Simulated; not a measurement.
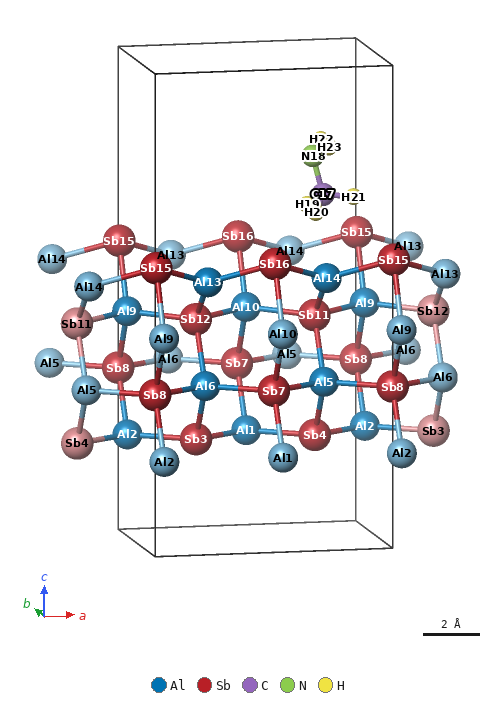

Figure 1. The input geometry (ball-and-stick view of the cell of the calculation, with the vacuum cut short, seen slightly off an axis; neighbours outside the cell are drawn fainter; atoms are numbered from 1 in the order of the input).

Geometry relaxation, with input and output: Al₈Sb₈H₅CN (part 1 of 4)

Al₈Sb₈H₅CN (slab, 23 atoms in the cell), computed with DFT PBE+D3(BJ), scalar-relativistic, plane waves, PAW.

The structure derives from an entry of the Crystallography Open Database. The run did not end well. The input holds or restrains some coordinates. It belongs to a series of runs on one base structure; here: 1 MeNH2 a cell, inverted, over a hollow Sb-Al-Sb site. Figures and captions count atoms from 1; the log counts them from 0 in places.

### Input
```yaml
crystal:
  lattice:
    - [8.6961437644, 0.0, 0.0]
    - [0.0, 6.149102226, 0.0]
    - [0.0, 0.0, 26.8696078233]
  atoms:
    - { symbol: Al, position: [0.5, 0.75, 0.2977341557] }
    - { symbol: Al, position: [0.0, 0.75, 0.2977341557] }
    - { symbol: Sb, position: [0.25, 0.5, 0.2977341557] }
    - { symbol: Sb, position: [0.75, 0.5, 0.2977341557] }
    - { symbol: Al, position: [0.75, 0.25, 0.3786447501] }
    - { symbol: Al, position: [0.25, 0.25, 0.3786447501] }
    - { symbol: Sb, position: [0.5, 0.0, 0.3786447501] }
    - { symbol: Sb, position: [0.0, 0.0, 0.3786447501] }
    - { symbol: Al, position: [0.0, 0.7578550964, 0.4637586434] }
    - { symbol: Al, position: [0.5, 0.7578550964, 0.4637586434] }
    - { symbol: Sb, position: [0.75, 0.5085131296, 0.4590425166] }
    - { symbol: Sb, position: [0.25, 0.5085131296, 0.4590425166] }
    - { symbol: Al, position: [0.25, 0.1792697763, 0.5212015215] }
    - { symbol: Al, position: [0.75, 0.1792697763, 0.5212015215] }
    - { symbol: Sb, position: [0.0, -0.0306283105, 0.5508404062] }
    - { symbol: Sb, position: [0.5, -0.0306283105, 0.5508404062] }
    - { symbol: C, position: [0.7931365538, 0.5563085369, 0.6195090675] }
    - { symbol: "N", position: [0.7506853866, 0.559023317, 0.6719288873] }
    - { symbol: H, position: [0.75, 0.7060043851, 0.601083045] }
    - { symbol: H, position: [0.7406663546, 0.4127022353, 0.601083045] }
    - { symbol: H, position: [0.9202627491, 0.5482137108, 0.6154636047] }
    - { symbol: H, position: [0.8052950293, 0.6922120104, 0.6884494113] }
    - { symbol: H, position: [0.7966158377, 0.4194043091, 0.6884494113] }
basis:
  ecutwfc: 420
kpoints:
  mp_grid: { grid: [2, 3, 1] }
hamiltonian:
  xc: pbe
  dispersion: d3bj
scf:
  occupations: { method: gaussian, width: 0.05 }
output:
  forces: true
  eigenvalues: true
  write_density: true
  write_potential: true
  elf: true
  volumetric_format: npy
relax:
  adjacent_minimum: "off"
  f_tol: 0.04
  max_steps: 100
  constraints: [{ sites: [0, 1, 2, 3, 4, 5, 6, 7] }]
efield:
  axis: 3
  dipole_correction: true
  ramp_width: 0.04
```

Command:
```bash
dft run input.yaml --threads 4 --pin off --max-ram 10240MiB --backend cpu --events-out ev --progress --plain --runs-dir out
```

### What the program printed
```
Engine: dft, aarch64-unknown-linux-gnu
Pseudopotentials: kind: paw
Pseudopotential: Al, paw, valence charge 3, recommended cutoff 420 eV (normal), Al.paw
Pseudopotential: Sb, paw, valence charge 15, recommended cutoff 420 eV (normal), Sb.paw
Pseudopotential: C, paw, valence charge 4, recommended cutoff 420 eV (normal), C.paw
Pseudopotential: N, paw, valence charge 5, recommended cutoff 420 eV (normal), N.paw
Pseudopotential: H, paw, valence charge 1, recommended cutoff 420 eV (normal), H.paw
Functional definition: PBE
  parameter kappa = 0.804
  parameter beta = 0.06672455060314922
  exchange = pbe_x(kappa = kappa, mu = beta*pi^2/3)
  correlation = pbe_c(beta = beta)
Crystal: 23 atoms, lattice volume = 1436.811 Å³
Basis set: ecut = 420 eV, 28153 PW (Γ), exchange–correlation on 120×90×360 points (8 copies of the dense FFT grid, shifted against one another)
Bands: 102, of which v1, the nominal top of the filled ones, is band 79 counted from 1 (78 counted from 0)
Symmetry: 1 space group operations
Space group: P1 (ITA 1), of the structure as read, at distance tolerance 1.1e-4 Å
k-points: 4 of 6 (time reversal used)
Non-local potential: Al, projectors of the file, l = 0: 2, l = 1: 2, l = 2: 1
Non-local potential: Sb, projectors of the file, l = 0: 2, l = 1: 2, l = 2: 2, l = 3: 2
Non-local potential: C, projectors of the file, l = 0: 2, l = 1: 2, l = 2: 1
Non-local potential: N, projectors of the file, l = 0: 2, l = 1: 2, l = 2: 1
Non-local potential: H, projectors of the file, l = 0: 2, l = 1: 1
PAW form: soft (Blöchl's): semilocal exchange-correlation on the pseudo side does not see the compensation charge
PAW one-centre angular grid: Al, 110 points (default); XC on 64 Gauss nodes
PAW one-centre angular grid: Sb, 590 points (default); XC on 64 Gauss nodes
PAW one-centre angular grid: C, 110 points (default); XC on 64 Gauss nodes
PAW one-centre angular grid: N, 110 points (default); XC on 64 Gauss nodes
PAW one-centre angular grid: H, 110 points (default); XC on 64 Gauss nodes
Initial density: superposition of atomic densities (neutral atoms: chi_scale 0, normalization atom), corrected by the library's trained network
Initial wavefunctions: pseudopotential atomic-orbital guess
Functional: x = pbe(κ = 0.804, μ = 0.2195149727645171), c = pbe(β = 0.06672455060314922)
SCF iter   1: F=—  HF=-56892.866080 eV  |F-HF|=—  |Δ(HF+E_count)|=         —  Δρ=2.22e-3  dr2=4.09e-1  ethr=1.77e-3  p=0.113 e·Å  D=1.43e-2 V/Å  ΔV_dip=-0.38 eV  dr2_dipole=9.58e-2  V_vac-E_F(+/−)=4.19/4.57 eV  ⟨swp⟩=7.8  Hψ=1796  notcnv=0  defer=23
efield: sawtooth ramp at fractional position 0.9731 (placed from the atoms, in the widest stretch of the axis that holds none; the zero of the levels goes with the place), width 0.0400; the density the first Hamiltonian is built on has a dipole p = 0.113 e·Å; the dipole correction subtracts the counter field D = 1.43e-2 V/Å, which shifts the + side's vacuum level by -0.38 eV against the − side's; the planar-averaged density in the ramp window peaks in size at 1.0e-5 e/Å³
preconditioner: auto → Resta (q_TF=auto, 1.888 Å⁻¹)  ε∞=2.3  [insulator: Δε(μ)=0.715 eV  Ē_g=7.585 eV  σ=0.050 eV  W_gap=1.00  n_scr=166 (ndim 8)  ℏωp=8.5 eV  f_vac=0.580  D(μ)=0.00/eV (n_scr^D=0)  ε∞_Penn≈2.3  vacuum switching on, ρ_ref=4.2e-3 e/Å³]
SCF iter   2: F=—  HF=-56892.897958 eV  |F-HF|=—  |Δ(HF+E_count)|=   3.19e-2  Δρ=1.82e-3  dr2=8.74e-1  ethr=2.59e-4  p=-0.156 e·Å  D=-1.96e-2 V/Å  ΔV_dip=0.53 eV  dr2_dipole=3.87e-1  V_vac-E_F(+/−)=4.78/4.26 eV  ⟨swp⟩=3.0  Hψ=620  notcnv=0  defer=76  recentre
SCF iter   3: F=—  HF=-56892.820134 eV  |F-HF|=—  |Δ(HF+E_count)|=   7.78e-2  Δρ=1.18e-3  dr2=1.23e-1  ethr=2.59e-4  p=0.080 e·Å  D=1.01e-2 V/Å  ΔV_dip=-0.27 eV  dr2_dipole=3.25e-2  V_vac-E_F(+/−)=4.23/4.50 eV  ⟨swp⟩=2.8  Hψ=512  notcnv=0  defer=67
SCF iter   4: F=—  HF=-56892.808516 eV  |F-HF|=—  |Δ(HF+E_count)|=   1.16e-2  Δρ=4.79e-4  dr2=6.11e-3  ethr=7.81e-5  p=0.035 e·Å  D=4.35e-3 V/Å  ΔV_dip=-0.12 eV  dr2_dipole=1.20e-4  V_vac-E_F(+/−)=4.28/4.40 eV  ⟨swp⟩=2.0  Hψ=472  notcnv=0  defer=67
SCF iter   5: F=—  HF=-56892.809495 eV  |F-HF|=—  |Δ(HF+E_count)|=   9.79e-4  Δρ=1.95e-4  dr2=8.50e-4  ethr=3.87e-6  p=0.042 e·Å  D=5.30e-3 V/Å  ΔV_dip=-0.14 eV  dr2_dipole=1.60e-5  V_vac-E_F(+/−)=4.25/4.39 eV  ⟨swp⟩=2.0  Hψ=627  notcnv=0  defer=72
SCF iter   6: F=—  HF=-56892.809786 eV  |F-HF|=—  |Δ(HF+E_count)|=   2.91e-4  Δρ=7.53e-5  dr2=1.12e-4  ethr=5.38e-7  p=0.046 e·Å  D=5.75e-3 V/Å  ΔV_dip=-0.15 eV  dr2_dipole=2.29e-6  V_vac-E_F(+/−)=4.23/4.38 eV  ⟨swp⟩=2.0  Hψ=483  notcnv=0  defer=72
SCF iter   7: F=-56892.809854 eV  HF=-56892.809838 eV  |F-HF|=1.66e-5  |Δ(HF+E_count)|=   5.19e-5  Δρ=2.83e-5  dr2=1.37e-5  ethr=2.53e-8  p=0.047 e·Å  D=5.95e-3 V/Å  ΔV_dip=-0.16 eV  dr2_dipole=1.16e-8  V_vac-E_F(+/−)=4.22/4.38 eV  ⟨swp⟩=23.2  Hψ=4607  notcnv=0
SCF 1 converged in 7 iterations: F = -56892.809854 eV  dr2 = 1.37e-5
  greatest PAW one-centre occupation: 0.995 electrons in one spin orbital (limit 2), on the Sb atom at site 14 (counted from 0), in its partial waves of l = 2
relax step   1: F+E_penalty+E_count = -56892.80985436 eV  Δ(F+E_penalty+E_count) = +0.000e0 eV  max|allowed force component| = 8.762e-1 eV/Å  Δτ_max = 0.0000 Å  (7 SCF iters, dr2 threshold 4.00e-5 eV, accepted)
Initial density: handed on by an earlier stage of this run
Initial wavefunctions: those handed on with the density
iter 1 solved again at ethr=3.14e-4 eV; its pass at ethr=3.10e-3 eV (dr2=4.96e-1 eV) is discarded
SCF iter   1: F=—  HF=-56892.993615 eV  |F-HF|=—  |Δ(HF+E_count)|=         —  Δρ=8.69e-3  dr2=5.30e-1  ethr=3.14e-4  p=0.047 e·Å  D=5.95e-3 V/Å  ΔV_dip=-0.16 eV  dr2_dipole=4.00e-4  V_vac-E_F(+/−)=4.23/4.39 eV  ⟨swp⟩=2.0  Hψ=1401  notcnv=0  defer=75
efield: sawtooth ramp at fractional position 0.9731 (handed on by an earlier solve), width 0.0400; the density the first Hamiltonian is built on has a dipole p = 0.047 e·Å; the dipole correction subtracts the counter field D = 5.95e-3 V/Å, which shifts the + side's vacuum level by -0.16 eV against the − side's; the planar-averaged density in the ramp window peaks in size at 5.6e-7 e/Å³
preconditioner: auto → Resta (q_TF=auto, 1.888 Å⁻¹)  ε∞=2.3  [insulator: Δε(μ)=0.669 eV  Ē_g=7.566 eV  σ=0.050 eV  W_gap=1.00  n_scr=166 (ndim 8)  ℏωp=8.5 eV  f_vac=0.582  D(μ)=0.00/eV (n_scr^D=0)  ε∞_Penn≈2.3  vacuum switching on, ρ_ref=4.2e-3 e/Å³]
SCF iter   2: F=—  HF=-56892.898943 eV  |F-HF|=—  |Δ(HF+E_count)|=   9.47e-2  Δρ=3.98e-3  dr2=9.39e-2  ethr=3.14e-4  p=0.025 e·Å  D=3.20e-3 V/Å  ΔV_dip=-0.09 eV  dr2_dipole=8.52e-4  V_vac-E_F(+/−)=4.29/4.38 eV  ⟨swp⟩=2.0  Hψ=497  notcnv=0  defer=75
SCF iter   3: F=—  HF=-56892.900143 eV  |F-HF|=—  |Δ(HF+E_count)|=   1.20e-3  Δρ=7.11e-4  dr2=6.79e-2  ethr=5.94e-5  p=0.089 e·Å  D=1.12e-2 V/Å  ΔV_dip=-0.30 eV  dr2_dipole=2.65e-2  V_vac-E_F(+/−)=4.12/4.42 eV  ⟨swp⟩=2.0  Hψ=506  notcnv=0  defer=75
SCF iter   4: F=—  HF=-56892.894877 eV  |F-HF|=—  |Δ(HF+E_count)|=   5.27e-3  Δρ=4.70e-4  dr2=1.76e-2  ethr=4.30e-5  p=0.016 e·Å  D=2.02e-3 V/Å  ΔV_dip=-0.05 eV  dr2_dipole=7.47e-3  V_vac-E_F(+/−)=4.31/4.36 eV  ⟨swp⟩=1.2  Hψ=473  notcnv=0  defer=75
SCF iter   5: F=—  HF=-56892.893389 eV  |F-HF|=—  |Δ(HF+E_count)|=   1.49e-3  Δρ=1.86e-4  dr2=1.14e-3  ethr=1.11e-5  p=0.040 e·Å  D=5.03e-3 V/Å  ΔV_dip=-0.14 eV  dr2_dipole=3.51e-4  V_vac-E_F(+/−)=4.25/4.38 eV  ⟨swp⟩=2.0  Hψ=387  notcnv=0  defer=75
SCF iter   6: F=—  HF=-56892.893342 eV  |F-HF|=—  |Δ(HF+E_count)|=   4.69e-5  Δρ=4.83e-5  dr2=6.18e-5  ethr=7.24e-7  p=0.046 e·Å  D=5.78e-3 V/Å  ΔV_dip=-0.16 eV  dr2_dipole=1.12e-5  V_vac-E_F(+/−)=4.23/4.38 eV  ⟨swp⟩=2.0  Hψ=454  notcnv=0  defer=75
SCF iter   7: F=-56892.893350 eV  HF=-56892.893349 eV  |F-HF|=1.56e-6  |Δ(HF+E_count)|=   6.81e-6  Δρ=1.50e-5  dr2=4.33e-6  ethr=3.04e-8  p=0.047 e·Å  D=5.95e-3 V/Å  ΔV_dip=-0.16 eV  dr2_dipole=7.43e-8  V_vac-E_F(+/−)=4.22/4.38 eV  ⟨swp⟩=23.2  Hψ=4469  notcnv=0
SCF 2 converged in 7 iterations: F = -56892.893350 eV  dr2 = 4.33e-6
[... from here on the iterations of each SCF are left out, up to the last one ...]
relax step   2: F+E_penalty+E_count = -56892.89335035 eV  Δ(F+E_penalty+E_count) = -8.350e-2 eV  max|allowed force component| = 3.351e-1 eV/Å  Δτ_max = 0.1923 Å  (7 SCF iters, dr2 threshold 4.80e-5 eV, accepted)
[... from here on the SCF iterations and repeated set-up lines of each step are left out, up to the last step ...]
SCF 3 converged in 7 iterations: F = -56892.920444 eV  dr2 = 2.82e-6
relax step   3: F+E_penalty+E_count = -56892.92044448 eV  Δ(F+E_penalty+E_count) = -2.709e-2 eV  max|allowed force component| = 2.013e-1 eV/Å  Δτ_max = 0.1168 Å  (7 SCF iters, dr2 threshold 7.02e-6 eV, accepted)
SCF 4 converged in 9 iterations: F = -56892.930552 eV  dr2 = 6.50e-8
relax step   4: F+E_penalty+E_count = -56892.93055177 eV  Δ(F+E_penalty+E_count) = -1.011e-2 eV  max|allowed force component| = 6.759e-2 eV/Å  Δτ_max = 0.1641 Å  (9 SCF iters, dr2 threshold 5.93e-6 eV, accepted)
SCF 5 converged in 10 iterations: F = -56892.932039 eV  dr2 = 5.53e-10
relax step   5: F+E_penalty+E_count = -56892.93203858 eV  Δ(F+E_penalty+E_count) = -1.487e-3 eV  max|allowed force component| = 4.193e-2 eV/Å  Δτ_max = 0.0625 Å  (10 SCF iters, accepted)
SCF 6 converged in 9 iterations: F = -56892.933042 eV  dr2 = 6.49e-9
relax step   6: F+E_penalty+E_count = -56892.93304247 eV  Δ(F+E_penalty+E_count) = -1.004e-3 eV  max|allowed force component| = 1.047e-1 eV/Å  Δτ_max = 0.0966 Å  (9 SCF iters, accepted)
SCF 7 converged in 5 iterations: F = -56892.934089 eV  dr2 = 2.95e-6
relax step   7: F+E_penalty+E_count = -56892.93408892 eV  Δ(F+E_penalty+E_count) = -1.046e-3 eV  max|allowed force component| = 7.751e-2 eV/Å  Δτ_max = 0.0444 Å  (5 SCF iters, dr2 threshold 4.22e-6 eV, accepted)
SCF 8 converged in 8 iterations: F = -56892.935600 eV  dr2 = 2.26e-8
relax step   8: F+E_penalty+E_count = -56892.93559974 eV  Δ(F+E_penalty+E_count) = -1.511e-3 eV  max|allowed force component| = 6.980e-2 eV/Å  Δτ_max = 0.0911 Å  (8 SCF iters, dr2 threshold 3.29e-6 eV, accepted)
SCF 9 converged in 7 iterations: F = -56892.934886 eV  dr2 = 1.51e-6
relax step   9: F+E_penalty+E_count = -56892.93488608 eV  Δ(F+E_penalty+E_count) = +7.137e-4 eV  max|allowed force component| = 2.397e-1 eV/Å  Δτ_max = 0.1360 Å  (7 SCF iters, dr2 threshold 2.67e-6 eV, rejected (line search))
SCF 10 converged in 10 iterations: F = -56892.936334 eV  dr2 = 3.69e-10
relax step  10: F+E_penalty+E_count = -56892.93633408 eV  Δ(F+E_penalty+E_count) = -7.343e-4 eV  max|allowed force component| = 8.995e-2 eV/Å  Δτ_max = 0.0680 Å  (10 SCF iters, accepted)
SCF 11 converged in 6 iterations: F = -56892.937227 eV  dr2 = 1.32e-6
relax step  11: F+E_penalty+E_count = -56892.93722669 eV  Δ(F+E_penalty+E_count) = -8.926e-4 eV  max|allowed force component| = 7.428e-2 eV/Å  Δτ_max = 0.0679 Å  (6 SCF iters, dr2 threshold 6.56e-6 eV, accepted)
SCF 12 converged in 8 iterations: F = -56892.935009 eV  dr2 = 4.70e-7
relax step  12: F+E_penalty+E_count = -56892.93500878 eV  Δ(F+E_penalty+E_count) = +2.218e-3 eV  max|allowed force component| = 3.697e-1 eV/Å  Δτ_max = 0.1130 Å  (8 SCF iters, dr2 threshold 3.76e-6 eV, rejected (line search))
SCF 13 converged in 8 iterations: F = -56892.926528 eV  dr2 = 4.63e-8
relax step  13: F+E_penalty+E_count = -56892.92652752 eV  Δ(F+E_penalty+E_count) = +1.070e-2 eV  max|allowed force component| = 4.265e-1 eV/Å  Δτ_max = 0.0457 Å  (8 SCF iters, rejected (line search))
SCF 14 converged in 8 iterations: F = -56892.938177 eV  dr2 = 1.51e-8
relax step  14: F+E_penalty+E_count = -56892.93817710 eV  Δ(F+E_penalty+E_count) = -9.504e-4 eV  max|allowed force component| = 7.795e-3 eV/Å  Δτ_max = 0.0218 Å  (8 SCF iters, accepted)
SCF 15 converged in 8 iterations: F = -56892.939134 eV  dr2 = 1.76e-8
relax step  15: F+E_penalty+E_count = -56892.93913399 eV  Δ(F+E_penalty+E_count) = -9.569e-4 eV  max|allowed force component| = 5.876e-2 eV/Å  Δτ_max = 0.0732 Å  (8 SCF iters, accepted)
SCF 16 converged in 8 iterations: F = -56892.939830 eV  dr2 = 2.46e-8
relax step  16: F+E_penalty+E_count = -56892.93983003 eV  Δ(F+E_penalty+E_count) = -6.960e-4 eV  max|allowed force component| = 1.320e-1 eV/Å  Δτ_max = 0.0743 Å  (8 SCF iters, accepted)
SCF 17 converged in 6 iterations: F = -56892.941309 eV  dr2 = 5.34e-7
relax step  17: F+E_penalty+E_count = -56892.94130889 eV  Δ(F+E_penalty+E_count) = -1.479e-3 eV  max|allowed force component| = 1.121e-1 eV/Å  Δτ_max = 0.0617 Å  (6 SCF iters, dr2 threshold 1.74e-5 eV, accepted)
SCF 18 converged in 8 iterations: F = -56892.943560 eV  dr2 = 6.16e-8
relax step  18: F+E_penalty+E_count = -56892.94355998 eV  Δ(F+E_penalty+E_count) = -2.251e-3 eV  max|allowed force component| = 2.406e-1 eV/Å  Δτ_max = 0.1951 Å  (8 SCF iters, dr2 threshold 9.07e-6 eV, accepted)
SCF 19 converged in 6 iterations: F = -56892.946263 eV  dr2 = 2.01e-6
relax step  19: F+E_penalty+E_count = -56892.94626254 eV  Δ(F+E_penalty+E_count) = -2.703e-3 eV  max|allowed force component| = 2.151e-1 eV/Å  Δτ_max = 0.0949 Å  (6 SCF iters, dr2 threshold 4.18e-5 eV, accepted)
SCF 20 converged in 6 iterations: F = -56892.950403 eV  dr2 = 2.00e-5
relax step  20: F+E_penalty+E_count = -56892.95040275 eV  Δ(F+E_penalty+E_count) = -4.140e-3 eV  max|allowed force component| = 1.929e-1 eV/Å  Δτ_max = 0.1406 Å  (6 SCF iters, dr2 threshold 3.70e-5 eV, accepted)
SCF 21 converged in 6 iterations: F = -56892.955339 eV  dr2 = 4.32e-6
relax step  21: F+E_penalty+E_count = -56892.95533851 eV  Δ(F+E_penalty+E_count) = -4.936e-3 eV  max|allowed force component| = 2.177e-1 eV/Å  Δτ_max = 0.1951 Å  (6 SCF iters, dr2 threshold 2.98e-5 eV, accepted)
SCF 22 converged in 6 iterations: F = -56892.960501 eV  dr2 = 2.35e-5
relax step  22: F+E_penalty+E_count = -56892.96050099 eV  Δ(F+E_penalty+E_count) = -5.162e-3 eV  max|allowed force component| = 2.391e-1 eV/Å  Δτ_max = 0.1695 Å  (6 SCF iters, dr2 threshold 3.81e-5 eV, accepted)
SCF 23 converged in 6 iterations: F = -56892.967025 eV  dr2 = 1.63e-5
relax step  23: F+E_penalty+E_count = -56892.96702525 eV  Δ(F+E_penalty+E_count) = -6.524e-3 eV  max|allowed force component| = 2.060e-1 eV/Å  Δτ_max = 0.1542 Å  (6 SCF iters, dr2 threshold 5.71e-5 eV, accepted)
SCF 24 converged in 7 iterations: F = -56892.975696 eV  dr2 = 2.85e-6
```

Run time: the PBE+D3(BJ) relaxation behind this (23 atoms in its input) was stopped at its time limit after 32 min of wall time on 4 threads of Arm Neoverse V2, with a peak memory of 2.7 GiB. The host was shared, and the program was a development build.
